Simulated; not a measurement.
## Geometry relaxation of Sn16NO31 (part 1 of 3)

System: Sn16NO31 (defect cell, 48 atoms in the cell).
Method: DFT PBE, scalar-relativistic, plane waves, PAW, spin-polarised.

The structure derives from a Materials Project entry. Figures and captions count atoms from 1; the log counts them from 0 in places.

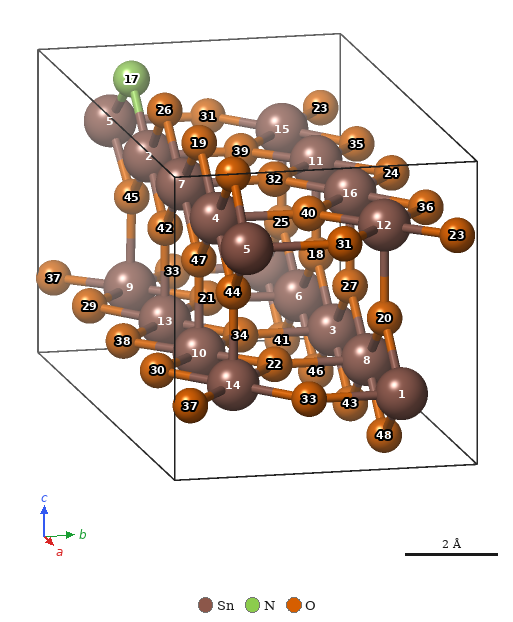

*The input geometry (ball-and-stick view of the cell of the calculation, seen slightly off an axis; atoms are numbered from 1 in the order of the input).*

Input:
```yaml
crystal:
  lattice:
    - [12.995588, 0.0, 0.0]
    - [0.0, 6.82894, 0.0]
    - [0.0, 0.0, 6.828042]
  atoms:
    - { symbol: Sn, position: [0.0, 0.75, 0.246401] }
    - { symbol: Sn, position: [0.249168221, 0.2547717685, 0.7396361724], spin: 0.5 }
    - { symbol: Sn, position: [0.5, 0.75, 0.246401] }
    - { symbol: Sn, position: [0.75, 0.25, 0.746401] }
    - { symbol: Sn, position: [-0.0016611209, 0.2395039395, 0.7514209088], spin: 0.5 }
    - { symbol: Sn, position: [0.25, 0.75, 0.253599] }
    - { symbol: Sn, position: [0.5, 0.25, 0.753599] }
    - { symbol: Sn, position: [0.75, 0.75, 0.253599] }
    - { symbol: Sn, position: [0.1255536865, 0.2470962467, 0.2559621504], spin: 0.5 }
    - { symbol: Sn, position: [0.625, 0.25, 0.25] }
    - { symbol: Sn, position: [0.375, 0.75, 0.75] }
    - { symbol: Sn, position: [0.875, 0.75, 0.75] }
    - { symbol: Sn, position: [0.375, 0.25, 0.25] }
    - { symbol: Sn, position: [0.875, 0.25, 0.25] }
    - { symbol: Sn, position: [0.125, 0.75, 0.75] }
    - { symbol: Sn, position: [0.625, 0.75, 0.75] }
    - { symbol: "N", position: [0.124966304, 0.2526637187, 0.9423723693], spin: 0.5 }
    - { symbol: O, position: [0.376361, 0.75, 0.443504] }
    - { symbol: O, position: [0.626361, 0.25, 0.943504] }
    - { symbol: O, position: [0.876361, 0.75, 0.443504] }
    - { symbol: O, position: [0.2474295174, 0.4473948866, 0.2604820893] }
    - { symbol: O, position: [0.75, 0.443505, 0.25406] }
    - { symbol: O, position: [-0.0029407619, 0.9359529658, 0.7579280012] }
    - { symbol: O, position: [0.5, 0.943505, 0.75406] }
    - { symbol: O, position: [0.123639, 0.75, 0.443504] }
    - { symbol: O, position: [0.373639, 0.25, 0.943504] }
    - { symbol: O, position: [0.623639, 0.75, 0.443504] }
    - { symbol: O, position: [0.873639, 0.25, 0.943504] }
    - { symbol: O, position: [0.2504051135, 0.0576589727, 0.2565050693] }
    - { symbol: O, position: [0.75, 0.056495, 0.25406] }
    - { symbol: O, position: [0.006305022, 0.5588959796, 0.7538716245] }
    - { symbol: O, position: [0.5, 0.556495, 0.75406] }
    - { symbol: O, position: [-0.0012974585, 0.4453626105, 0.2438792198] }
    - { symbol: O, position: [0.5, 0.443505, 0.24594] }
    - { symbol: O, position: [0.250320776, 0.9408489973, 0.7446867886] }
    - { symbol: O, position: [0.75, 0.943505, 0.74594] }
    - { symbol: O, position: [-0.0029621179, 0.0532259127, 0.2425627935] }
    - { symbol: O, position: [0.5, 0.056495, 0.24594] }
    - { symbol: O, position: [0.2510130956, 0.5577597577, 0.7422027214] }
    - { symbol: O, position: [0.75, 0.556495, 0.74594] }
    - { symbol: O, position: [0.126361, 0.75, 0.056496] }
    - { symbol: O, position: [0.376361, 0.25, 0.556496] }
    - { symbol: O, position: [0.626361, 0.75, 0.056496] }
    - { symbol: O, position: [0.876361, 0.25, 0.556496] }
    - { symbol: O, position: [0.1280414396, 0.2520649829, 0.5556175366] }
    - { symbol: O, position: [0.373639, 0.75, 0.056496] }
    - { symbol: O, position: [0.623639, 0.25, 0.556496] }
    - { symbol: O, position: [0.873639, 0.75, 0.056496] }
magnetization:
  spin_polarized: true
basis:
  ecutwfc: 420
  fft_grid_basis: typed
kpoints:
  mp_grid: { grid: [1, 2, 2] }
hamiltonian:
  xc: pbe
  pseudopotentials: { kind: paw }
scf:
  occupations: { method: gaussian, width: 0.05 }
output:
  forces: true
  stress: false
  eigenvalues: false
  bader: false
  write_density: false
  volumetric_format: npy
  populations: true
relax:
  adjacent_minimum: "off"
  max_steps: 30
  f_tol: 0.05
```

Machine: 4 threads of Intel Xeon (Granite Rapids), 16 GiB of memory available, shared host.

Run as:
```bash
dft run input.yaml --threads 4 --pin off --max-ram 10240MiB --backend cpu --events-out ev --progress --plain --runs-dir out
```

What the program printed:
```
settings of this run that can trade accuracy for cost: output.eigenvalues: false. Do not mix this run's numbers with those of runs without the same settings; the input reference describes each key
Engine: dft, x86_64-unknown-linux-gnu
Pseudopotentials: kind: paw
Pseudopotential: Sn, paw, valence charge 14, recommended cutoff 420 eV (normal), Sn.paw
Pseudopotential: N, paw, valence charge 5, recommended cutoff 420 eV (normal), N.paw
Pseudopotential: O, paw, valence charge 6, recommended cutoff 420 eV (normal), O.paw
Functional definition: PBE
  parameter kappa = 0.804
  parameter beta = 0.06672455060314922
  exchange = pbe_x(kappa = kappa, mu = beta*pi^2/3)
  correlation = pbe_c(beta = beta)
Crystal: 48 atoms, lattice volume = 605.962 Å³
Basis set: ecut = 420 eV, 11855 PW (Γ), exchange–correlation on 180×96×96 points (8 copies of the dense FFT grid, shifted against one another)
Bands: 257, of which v1, the nominal top of the filled ones, is band 208 counted from 1 (207 counted from 0)
Symmetry: 1 space group operations
Space group: P1 (ITA 1), of the structure as read, at distance tolerance 8.5e-5 Å
Magnetic group: BNS 1.1 (UNI 1), of the structure as read, at distance tolerance 8.5e-5 Å
k-points: 4
Non-local potential: Sn, projectors of the file, l = 0: 2, l = 1: 2, l = 2: 2, l = 3: 2
Non-local potential: N, projectors of the file, l = 0: 2, l = 1: 2, l = 2: 1
Non-local potential: O, projectors of the file, l = 0: 2, l = 1: 2, l = 2: 1
PAW form: soft (Blöchl's): semilocal exchange-correlation on the pseudo side does not see the compensation charge
PAW one-centre angular grid: Sn, 590 points (default); XC on 64 Gauss nodes
PAW one-centre angular grid: N, 110 points (default); XC on 64 Gauss nodes
PAW one-centre angular grid: O, 110 points (default); XC on 64 Gauss nodes
Initial density: superposition of atomic densities (chi_scale 0.1, normalization cell, long waves kept (reshape's long-wave potential 0.36 eV rms))
Starting moments: Σ|m| = 2 μB on 4 of 48 sites
Initial wavefunctions: pseudopotential atomic-orbital guess
Functional: x = pbe(κ = 0.804, μ = 0.2195149727645171), c = pbe(β = 0.06672455060314922)
SCF iter   1: F=—  HF=-114367.206135 eV  |F-HF|=—  |Δ(HF+E_count)|=         —  Δρ=4.82e-2 (↑4.09e-2 ↓4.82e-2)  dr2=4.75e1  dr2_m=6.15e-1  M=0.007 μB ∫|m|=0.209 μB  β_m=0.30  ethr=3.10e-3  ⟨swp⟩=5.0  Hψ=7676  notcnv=0  defer=121
preconditioner: auto → Resta (q_TF=auto, 2.561 Å⁻¹)  ε∞=3.4  [insulator: Δε(μ)=0.270 eV  Ē_g=19.655 eV  σ=0.050 eV  W_gap=0.70  n_scr=166 (ndim 8)  ℏωp=30.7 eV  f_vac=0.000  D(μ)=17.83/eV (n_scr^D=132)  ε∞_Penn≈3.4]
spin=Collinear: Resta preconditioning applied to the charge; magnetization (m = ρ↑ − ρ↓) channel mixes plain (no charge-response kernel on spin).
SCF iter   2: F=—  HF=-114360.064317 eV  |F-HF|=—  |Δ(HF+E_count)|=    7.14e0  Δρ=3.20e-2 (↑2.68e-2 ↓3.20e-2)  dr2=1.18e1  dr2_m=5.48e-1  M=0.977 μB ∫|m|=1.023 μB  β_m=0.30  ethr=3.10e-3  ⟨swp⟩=2.2  Hψ=3184  notcnv=0  defer=354
SCF iter   3: F=—  HF=-114358.357184 eV  |F-HF|=—  |Δ(HF+E_count)|=    1.71e0  Δρ=2.05e-2 (↑1.75e-2 ↓2.05e-2)  dr2=4.16e0  dr2_m=2.88e-1  M=1.000 μB ∫|m|=1.046 μB  β_m=0.30  ethr=2.85e-3  ⟨swp⟩=2.2  Hψ=2480  notcnv=0  defer=354
SCF iter   4: F=—  HF=-114357.740979 eV  |F-HF|=—  |Δ(HF+E_count)|=   6.16e-1  Δρ=9.50e-3 (↑8.36e-3 ↓9.50e-3)  dr2=5.88e-1  dr2_m=1.64e-1  M=1.000 μB ∫|m|=1.058 μB  β_m=0.30  ethr=1.00e-3  ⟨swp⟩=2.6  Hψ=3304  notcnv=0  defer=350
SCF iter   5: F=—  HF=-114357.767346 eV  |F-HF|=—  |Δ(HF+E_count)|=   2.64e-2  Δρ=4.75e-3 (↑4.51e-3 ↓4.75e-3)  dr2=5.51e-2  dr2_m=1.03e-1  M=1.000 μB ∫|m|=1.065 μB  β_m=0.30  ethr=1.42e-4  ⟨swp⟩=2.1  Hψ=2527  notcnv=0  defer=350
SCF iter   6: F=—  HF=-114357.819543 eV  |F-HF|=—  |Δ(HF+E_count)|=   5.22e-2  Δρ=3.47e-3 (↑3.47e-3 ↓3.34e-3)  dr2=1.94e-2  dr2_m=5.79e-2  M=1.000 μB ∫|m|=1.071 μB  β_m=0.30  ethr=1.33e-5  ⟨swp⟩=2.0  Hψ=2942  notcnv=0  defer=350
SCF iter   7: F=—  HF=-114357.855682 eV  |F-HF|=—  |Δ(HF+E_count)|=   3.61e-2  Δρ=2.60e-3 (↑2.60e-3 ↓2.29e-3)  dr2=3.20e-3  dr2_m=3.23e-2  M=1.000 μB ∫|m|=1.079 μB  β_m=0.30  ethr=4.68e-6  ⟨swp⟩=2.0  Hψ=3354  notcnv=0  defer=350
Mixer restart at iter 7: flushing history
spin-set hold released at iteration 7 (site moments contracting): the magnetisation degrees of freedom join the quasi-Newton model from the next iteration; the mixer history was flushed
SCF iter   8: F=—  HF=-114357.867339 eV  |F-HF|=—  |Δ(HF+E_count)|=   1.17e-2  Δρ=1.87e-3 (↑1.87e-3 ↓1.84e-3)  dr2=1.29e-3  dr2_m=1.87e-2  M=1.000 μB ∫|m|=1.085 μB  β_m=0.65  ethr=7.70e-7  ⟨swp⟩=2.5  Hψ=2798  notcnv=0  defer=350
SCF iter   9: F=—  HF=-114357.886024 eV  |F-HF|=—  |Δ(HF+E_count)|=   1.87e-2  Δρ=6.38e-4 (↑6.38e-4 ↓3.97e-4)  dr2=4.39e-3  dr2_m=4.56e-4  M=1.000 μB ∫|m|=1.103 μB  β_m=0.58  ethr=3.11e-7  ⟨swp⟩=3.0  Hψ=4132  notcnv=0  defer=350
SCF iter  10: F=—  HF=-114357.885685 eV  |F-HF|=—  |Δ(HF+E_count)|=   3.40e-4  Δρ=1.29e-4 (↑1.12e-4 ↓1.29e-4)  dr2=2.25e-4  dr2_m=4.81e-5  M=1.000 μB ∫|m|=1.107 μB  β_m=0.71  ethr=3.11e-7  ⟨swp⟩=2.2  Hψ=3132  notcnv=0  defer=350
SCF iter  11: F=—  HF=-114357.885714 eV  |F-HF|=—  |Δ(HF+E_count)|=   2.92e-5  Δρ=6.96e-5 (↑6.78e-5 ↓6.96e-5)  dr2=1.07e-4  dr2_m=3.55e-6  M=1.000 μB ∫|m|=1.108 μB  β_m=0.64  ethr=5.41e-8  ⟨swp⟩=2.0  Hψ=2663  notcnv=0  defer=350
SCF iter  12: F=-114357.885702 eV  HF=-114357.885702 eV  |F-HF|=7.37e-8  |Δ(HF+E_count)|=   1.18e-5  Δρ=1.91e-5 (↑1.57e-5 ↓1.91e-5)  dr2=8.65e-6  dr2_m=3.99e-7  M=1.000 μB ∫|m|=1.108 μB  ethr=1.51e-8  ⟨swp⟩=2.0  Hψ=5326  notcnv=0
SCF 1 converged in 12 iterations: F = -114357.885702 eV  dr2 = 8.65e-6
  greatest PAW one-centre occupation: 0.996 electrons in one spin orbital (limit 2), on the Sn atom at site 14 (counted from 0), in its partial waves of l = 2
relax step   1: F+E_penalty+E_count = -114357.88570184 eV  Δ(F+E_penalty+E_count) = +0.000e0 eV  max|allowed force component| = 1.177e0 eV/Å  Δτ_max = 0.0000 Å  (12 SCF iters, dr2 threshold 6.25e-5 eV, accepted)
Initial density: handed on by an earlier stage of this run
Starting moments: Σ|m| = 2 μB on 4 of 48 sites; this step starts from the density that it was given
Initial wavefunctions: those handed on with the density
iter 1 solved again at ethr=2.61e-5 eV; its pass at ethr=3.10e-3 eV (dr2=1.08e-1 eV) is discarded
SCF iter   1: F=—  HF=-114358.106917 eV  |F-HF|=—  |Δ(HF+E_count)|=         —  Δρ=4.31e-3 (↑3.23e-3 ↓4.31e-3)  dr2=1.10e-1  dr2_m=1.78e-2  M=1.000 μB ∫|m|=1.112 μB  β_m=0.30  ethr=2.61e-5  ⟨swp⟩=1.9  Hψ=6119  notcnv=0  defer=350
preconditioner: auto → Resta (q_TF=auto, 2.561 Å⁻¹)  ε∞=3.5  [insulator: Δε(μ)=0.718 eV  Ē_g=19.264 eV  σ=0.050 eV  W_gap=1.00  n_scr=166 (ndim 8)  ℏωp=30.7 eV  f_vac=0.034  D(μ)=0.00/eV (n_scr^D=0)  ε∞_Penn≈3.5]
spin=Collinear: Resta preconditioning applied to the charge; magnetization (m = ρ↑ − ρ↓) channel mixes plain (no charge-response kernel on spin).
SCF iter   2: F=—  HF=-114358.101727 eV  |F-HF|=—  |Δ(HF+E_count)|=   5.19e-3  Δρ=2.95e-3 (↑2.23e-3 ↓2.95e-3)  dr2=4.91e-2  dr2_m=9.18e-3  M=1.000 μB ∫|m|=1.111 μB  β_m=0.59  ethr=2.61e-5  ⟨swp⟩=1.9  Hψ=2244  notcnv=0  defer=350
SCF iter   3: F=—  HF=-114358.105296 eV  |F-HF|=—  |Δ(HF+E_count)|=   3.57e-3  Δρ=5.57e-4 (↑4.61e-4 ↓5.57e-4)  dr2=3.88e-3  dr2_m=2.81e-4  M=1.000 μB ∫|m|=1.110 μB  β_m=0.59  ethr=1.18e-5  ⟨swp⟩=2.0  Hψ=3375  notcnv=0  defer=350
SCF iter   4: F=—  HF=-114358.105283 eV  |F-HF|=—  |Δ(HF+E_count)|=   1.26e-5  Δρ=2.13e-4 (↑1.65e-4 ↓2.13e-4)  dr2=6.51e-4  dr2_m=5.06e-5  M=1.000 μB ∫|m|=1.109 μB  β_m=0.66  ethr=9.35e-7  ⟨swp⟩=2.0  Hψ=2746  notcnv=0  defer=350
iter 5 did not close the SCF: its close was put off for a magnetic moment that had not settled (scf_convergence_deferred on its scf_iter line)
SCF iter   5: F=-114358.105317 eV  HF=-114358.105332 eV  |F-HF|=1.48e-5  |Δ(HF+E_count)|=   4.83e-5  Δρ=9.03e-5 (↑5.58e-5 ↓9.03e-5)  dr2=8.27e-5  dr2_m=1.07e-5  M=1.000 μB ∫|m|=1.109 μB  β_m=0.71  ethr=2.08e-8  ⟨swp⟩=2.5  Hψ=6328  notcnv=0
iter 6 did not close the SCF: its close was put off for a magnetic moment that had not settled (scf_convergence_deferred on its scf_iter line)
SCF iter   6: F=-114358.105340 eV  HF=-114358.105352 eV  |F-HF|=1.18e-5  |Δ(HF+E_count)|=   2.03e-5  Δρ=4.24e-5 (↑3.61e-5 ↓4.24e-5)  dr2=2.40e-5  dr2_m=1.94e-6  M=1.000 μB ∫|m|=1.109 μB  β_m=0.66  ethr=1.99e-8  ⟨swp⟩=2.0  Hψ=5666  notcnv=0
SCF iter   7: F=-114358.105354 eV  HF=-114358.105353 eV  |F-HF|=7.10e-7  |Δ(HF+E_count)|=   1.57e-6  Δρ=1.54e-5 (↑9.72e-6 ↓1.54e-5)  dr2=1.77e-6  dr2_m=4.46e-7  M=1.000 μB ∫|m|=1.109 μB  ethr=5.78e-9  ⟨swp⟩=1.0  Hψ=4791  notcnv=0
SCF 2 converged in 7 iterations: F = -114358.105354 eV  dr2 = 1.77e-6
  greatest PAW one-centre occupation: 0.996 electrons in one spin orbital (limit 2), on the Sn atom at site 6 (counted from 0), in its partial waves of l = 2
relax step   2: F+E_penalty+E_count = -114358.10535421 eV  Δ(F+E_penalty+E_count) = -2.197e-1 eV  max|allowed force component| = 3.525e-1 eV/Å  Δτ_max = 0.0713 Å  (7 SCF iters, dr2 threshold 8.65e-5 eV, accepted)
SCF iter   1: F=—  HF=-114358.169030 eV  |F-HF|=—  |Δ(HF+E_count)|=         —  Δρ=3.40e-3 (↑2.29e-3 ↓3.40e-3)  dr2=7.07e-2  dr2_m=9.60e-3  M=1.000 μB ∫|m|=1.112 μB  β_m=0.30  ethr=1.18e-4  ⟨swp⟩=4.5  Hψ=5074  notcnv=0  defer=350
preconditioner: auto → Resta (q_TF=auto, 2.561 Å⁻¹)  ε∞=3.5  [insulator: Δε(μ)=0.717 eV  Ē_g=19.262 eV  σ=0.050 eV  W_gap=1.00  n_scr=166 (ndim 8)  ℏωp=30.7 eV  f_vac=0.035  D(μ)=0.00/eV (n_scr^D=0)  ε∞_Penn≈3.5]
spin=Collinear: Resta preconditioning applied to the charge; magnetization (m = ρ↑ − ρ↓) channel mixes plain (no charge-response kernel on spin).
SCF iter   2: F=—  HF=-114358.158181 eV  |F-HF|=—  |Δ(HF+E_count)|=   1.08e-2  Δρ=2.28e-3 (↑1.55e-3 ↓2.28e-3)  dr2=2.89e-2  dr2_m=4.87e-3  M=1.000 μB ∫|m|=1.111 μB  β_m=0.57  ethr=1.70e-5  ⟨swp⟩=2.0  Hψ=3358  notcnv=0  defer=350
SCF iter   3: F=—  HF=-114358.156184 eV  |F-HF|=—  |Δ(HF+E_count)|=   2.00e-3  Δρ=3.48e-4 (↑3.05e-4 ↓3.48e-4)  dr2=1.28e-3  dr2_m=1.57e-4  M=1.000 μB ∫|m|=1.110 μB  β_m=0.66  ethr=6.97e-6  ⟨swp⟩=2.0  Hψ=3363  notcnv=0  defer=350
SCF iter   4: F=—  HF=-114358.156339 eV  |F-HF|=—  |Δ(HF+E_count)|=   1.55e-4  Δρ=1.63e-4 (↑1.58e-4 ↓1.63e-4)  dr2=5.19e-4  dr2_m=1.39e-5  M=1.000 μB ∫|m|=1.110 μB  β_m=0.65  ethr=3.09e-7  ⟨swp⟩=2.1  Hψ=3137  notcnv=0  defer=350
SCF iter   5: F=—  HF=-114358.156316 eV  |F-HF|=—  |Δ(HF+E_count)|=   2.30e-5  Δρ=4.67e-5 (↑3.22e-5 ↓4.67e-5)  dr2=2.57e-5  dr2_m=2.33e-6  M=1.000 μB ∫|m|=1.110 μB  β_m=0.74  ethr=1.25e-7  ⟨swp⟩=2.0  Hψ=2682  notcnv=0  defer=350
iter 6 did not close the SCF: its close was put off for a magnetic moment that had not settled (scf_convergence_deferred on its scf_iter line)
SCF iter   6: F=-114358.156321 eV  HF=-114358.156324 eV  |F-HF|=2.40e-6  |Δ(HF+E_count)|=   7.29e-6  Δρ=1.98e-5 (↑1.74e-5 ↓1.98e-5)  dr2=5.78e-6  dr2_m=3.35e-7  M=1.000 μB ∫|m|=1.109 μB  β_m=0.71  ethr=1.87e-9  ⟨swp⟩=4.0  Hψ=6141  notcnv=0
SCF iter   7: F=-114358.156324 eV  HF=-114358.156324 eV  |F-HF|=1.02e-7  |Δ(HF+E_count)|=   5.55e-7  Δρ=9.77e-6 (↑7.27e-6 ↓9.77e-6)  dr2=1.06e-6  dr2_m=1.21e-7  M=1.000 μB ∫|m|=1.109 μB  ethr=1.39e-9  ⟨swp⟩=2.0  Hψ=5664  notcnv=0
SCF 3 converged in 7 iterations: F = -114358.156324 eV  dr2 = 1.06e-6
relax step   3: F+E_penalty+E_count = -114358.15632418 eV  Δ(F+E_penalty+E_count) = -5.097e-2 eV  max|allowed force component| = 2.394e-2 eV/Å  Δτ_max = 0.0482 Å  (7 SCF iters, dr2 threshold 7.77e-6 eV, accepted)
iter 1 solved again at ethr=2.58e-10 eV; its pass at ethr=3.10e-3 eV (dr2=1.07e-6 eV) is discarded
```

Timing: the run behind this (48 atoms in its input) needed 47 s of wall time on 4 threads of Intel Xeon 6975P-C (Granite Rapids). The machine was shared with other jobs. The program was a development build.
